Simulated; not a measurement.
System: a slab cut from NbN (slab content Nb₆N₆), space group P-6m2 (No. 187).

The given structure:
```yaml
crystal:
  lattice:
    - [2.93500, 0.00000, 0.00000]
    - [-1.46750, 2.54180, 0.00000]
    - [0.00000, 0.00000, 2.85650]
  atoms:
    - { symbol: Nb, position: [0.00000, 0.00000, 0.50000] }
    - { symbol: N, position: [0.66667, 0.33333, 0.00000] }
```

Calculation: spacing and rumpling of the atomic planes of a slab cut from the relaxed bulk cell along the Miller plane (conventional indices), bottom to top, after all atoms relax, plane waves with PAW datasets, Γ-centred k mesh. Level: PBEsol, no spin polarisation.

```tsv
setting	value
space group in which the indices count	187
Miller index h	1
Miller index k	0
Miller index l	1
top plane	N
bottom plane	Nb
planes	12
surface cell	(1, 1)
slab thickness as cut	9.81 Å
vacuum	15 Å
surface area	11.22 Å²
surface a	2.935 Å
surface b	4.096 Å
surface angle	111 °
slab atoms	12
wave cutoff	420 eV
k mesh	13×9×1
occupations	Gaussian
smearing width	0.1 eV
boundary	dipole corrected
```

What does the calculation give for the spacing change of each pair of planes? The cases: 1–2; 2–3; 3–4; 4–5; 5–6; 6–7; 7–8; 8–9; 9–10; 10–11; 11–12.

The least value, −0.070 Å, is that of 11–12, and the largest, 0.026 Å, that of 4–5. In rising order: 11–12 (−0.070), 2–3 (−0.052), 10–11 (−0.020), 3–4 (−0.018), 9–10 (−0.013), 5–6 (−0.003), 6–7 (−0.001), 1–2 (0.000), 7–8 (0.001), 8–9 (0.012), 4–5 (0.026), in Å. The spacing to next, in Å, is 0.317 for 1–2, 1.531 for 2–3, 0.299 for 3–4, 1.608 for 4–5, 0.313 for 5–6, 1.581 for 6–7, 0.317 for 7–8, 1.594 for 8–9, 0.303 for 9–10, 1.562 for 10–11 and 0.247 for 11–12. The content of the two planes is Nb and N for 1–2, N and Nb for 2–3, Nb and N for 3–4, N and Nb for 4–5, Nb and N for 5–6, N and Nb for 6–7, Nb and N for 7–8, N and Nb for 8–9, Nb and N for 9–10, N and Nb for 10–11 and Nb and N for 11–12.

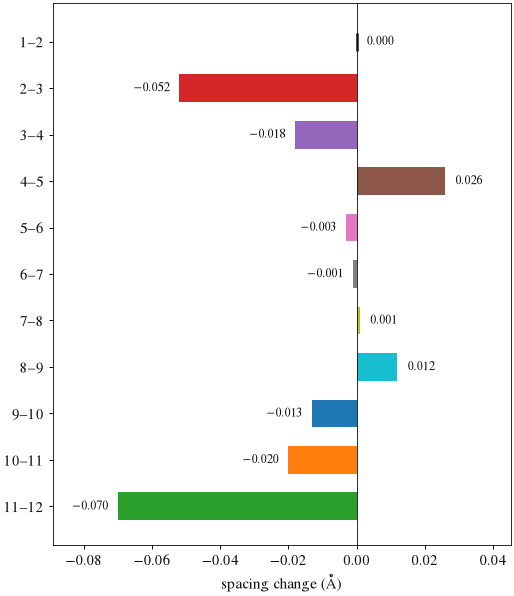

Limits of the calculation: coarse k mesh; k mesh lowers the symmetry; the vacuum may be too thin.

Wall times: PBEsol cell relaxation (2 atoms), 38 s; PBEsol single point (2 runs, 2 to 12 atoms), 19 s to 2.4 min each; PBEsol relaxation (12 atoms), 13 min. They ran on one thread (processor not recorded). Each time covers all that its run computed. The program was a development build.
